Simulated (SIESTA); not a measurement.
# Energy of SbAs along an even scaling of the cell

System: SbAs (R-3m, 2 atoms in the cell).
Method: Kohn-Sham DFT of a periodic cell, PBE, PseudoDojo 0.4 standard NC, numerical atomic orbitals, no spin polarisation (SIESTA 5.4.2).

The 7 runs differ only in the geometry, by an even scaling of the cell at fixed fractional positions. The structure derives from an entry of the Crystallography Open Database.

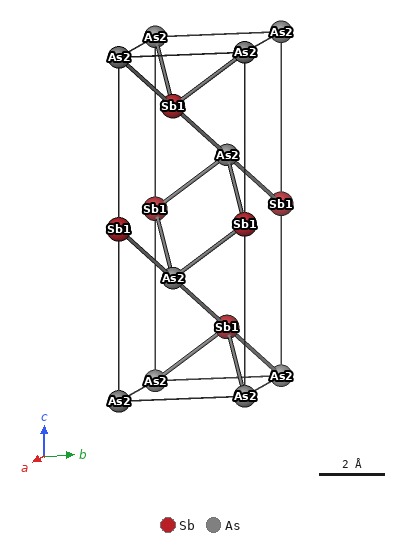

Figure 1. The structure of run 4 (ball-and-stick view of the cell 3 times as large as that of the calculation, set on its symmetry axes, seen slightly off an axis; atoms are numbered from 1 in the order of the input).

## Input of run 4
```
SystemName                      Stibarsen
SystemLabel                     SbAs
NumberOfSpecies                 2
NumberOfAtoms                   2
%block ChemicalSpeciesLabel
  1  51 Sb
  2  33 As
%endblock ChemicalSpeciesLabel

LatticeConstant                 1.0 Ang
%block LatticeVectors
     2.0127500000     1.1620617543     3.6123333333
    -2.0127500000     1.1620617543     3.6123333333
     0.0000000000    -2.3241235086     3.6123333333
%endblock LatticeVectors
AtomicCoordinatesFormat         Fractional
%block AtomicCoordinatesAndAtomicSpecies
     0.5000000000     0.5000000000     0.5000000000  1  Sb
     0.0000000000     0.0000000000     0.0000000000  2  As
%endblock AtomicCoordinatesAndAtomicSpecies

%block kgrid.MonkhorstPack
    8   0   0  0.0
    0   8   0  0.0
    0   0   8  0.0
%endblock kgrid.MonkhorstPack
XC.Functional                   GGA
XC.Authors                      PBE
PAO.BasisSize                   DZP
PAO.EnergyShift                 0.002 Ry
Mesh.Cutoff                     500 Ry
OccupationFunction              FD
ElectronicTemperature           0.05 eV
MaxSCFIterations                120
SCF.MustConverge                false
SCF.Mixer.Method                Pulay
SCF.Mixer.Weight                0.25
SCF.Mixer.History               8
SCF.DM.Tolerance                5.0e-05
SCF.H.Tolerance                 1.0e-03 eV
WriteForces                     true
Charge.Mulliken                 end
Charge.Hirshfeld                end
Charge.Voronoi                  end
SaveRho                         true
SaveElectrostaticPotential      true
```

Command:
```bash
siesta < SbAs.fdf > SbAs.out 2>&1
```

Run 6 has the same physical settings and fractional positions; its lattice vectors (Å) are:
```
   2.039237    1.177354    3.659869
  -2.039237    1.177354    3.659869
   0.000000   -2.354708    3.659869
```

## Results, with one run withheld

```csv
run,volume per atom (Å³),"free energy per atom, from the lowest run given (meV)",pressure (GPa)
1,23.826,38.98,6.63
2,24.333,20.98,4.77
3,24.840,9.94,3.00
4,25.347,2.81,1.57
5,25.854,0.00,0.23
6,26.361,?,?
7,26.868,6.46,−2.15
```

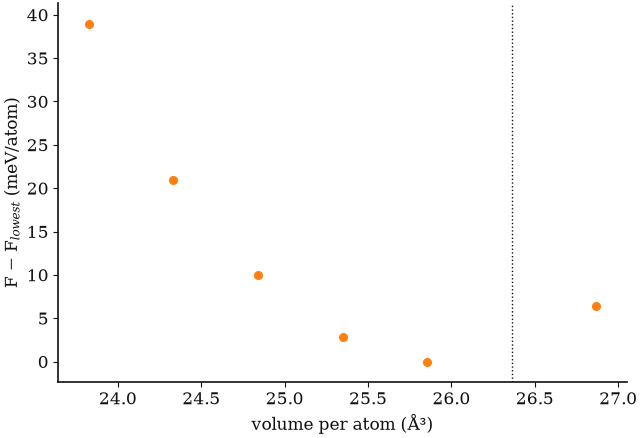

Figure 2. Free energy per atom of the runs given; the dotted line marks run 6.

Estimate the energy of run 6 from the others.

A cubic polynomial in V^(−2/3) (the Birch–Murnaghan form), fitted to the 6 runs given, misses them by at most 0.43 meV per atom. With x = V^(−2/3) − 0.11651 Å⁻², it reads F = 4.8837 + 4070.8 x + 8.9376e+05 x² + 4.922e+06 x³ (meV per atom). At run 6 it gives 1.61 meV per atom, and the run itself gives 1.30. The slope of the fit gives a pressure −dF/dV of −1.00 GPa there, and the run prints −1.05 GPa. The fit has its minimum at 25.916 Å³ per atom, where V d²F/dV² gives 61.6 GPa. Cell shape and fractional positions are held, so this is the stiffness under even scaling; the relaxed bulk modulus wasn't computed.

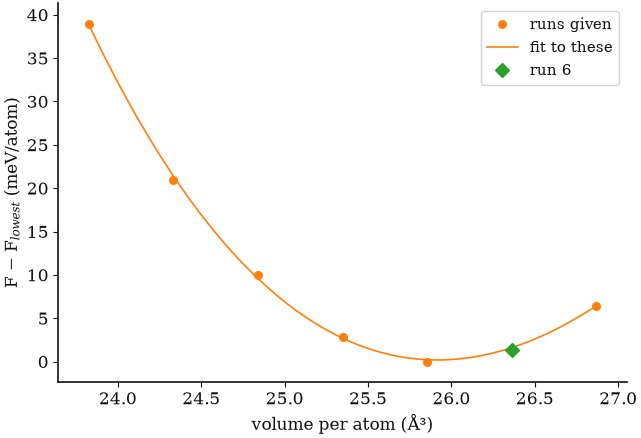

Figure 3. The fit and the withheld run.

## Some lines of the output (run 6)
```
[...]
outcell: Cell volume (Ang**3)        :     52.7219
stepf: Fermi-Dirac step function
siesta: Etot    =     -5360.110280
siesta: FreeEng =     -5360.116176
        iscf     Eharris(eV)        E_KS(eV)     FreeEng(eV)     dDmax    Ef(eV) dHmax(eV)
siesta: E_KS(eV) =            -5360.2778
siesta: E_KS - E_eggbox =     -5360.2778
siesta: Etot    =     -5360.277777
siesta: FreeEng =     -5360.285425
siesta:         Fermi =      -4.432504
siesta: Cell volume =         52.721948 Ang**3
    Orbital volume contribution        =           2.279175 eV
```

Notes: With a small basis of atomic orbitals these values can differ much from converged plane-wave results.

Time and hardware: 7 timed runs behind this (PBE single point; inputs of 2 atoms) needed 30 to 35 s of wall time each (median 32 s), on one thread of Arm Neoverse V1. The hosts were shared with other jobs, which can slow a run.
